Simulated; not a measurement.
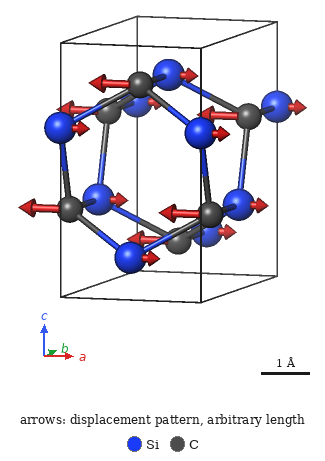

One vibrational mode of a crystal of SiC at the zone centre of a doubled cell. The red arrows are the displacements of the atoms (eigenvector over the root of the mass), of arbitrary overall length and sign. A ball-and-stick model of the cell of the calculation, seen slightly off an axis.

These are results of DFT PBE, scalar-relativistic, plane waves, PAW, not measurements. Settings: plane-wave cutoff 420 eV; k-point mesh 10 × 6 × 6; occupations gaussian; smearing width 0.05 eV; no spin polarisation.

Frequencies are those without the non-analytic (LO–TO) term.

Q: Describe the mode and give its frequency.

A: This is a doubly degenerate mode (one member of the set is drawn) at 23.3 THz, level 15 of 18, counted from below (the three translations aside). The C sublattice moves against the Si sublattice, along a of the drawn cell; it stretches short C–Si bonds (1.89 Å); the kinetic energy is shared as C 70 %, Si 30 %. It repeats in both halves of the doubled cell: it is a zone-centre mode of the crystal.

Cost: the PBE phonon run behind this took 2 min of wall time on 2 threads of Arm Neoverse V1, with a peak memory of 0.61 GiB. The command was `dft run input.yaml --threads 2 --pin off --max-ram 5120MiB --backend cpu --events-out ev --progress --plain --runs-dir out`. The host was shared, so the time is rough. The program was a development build.
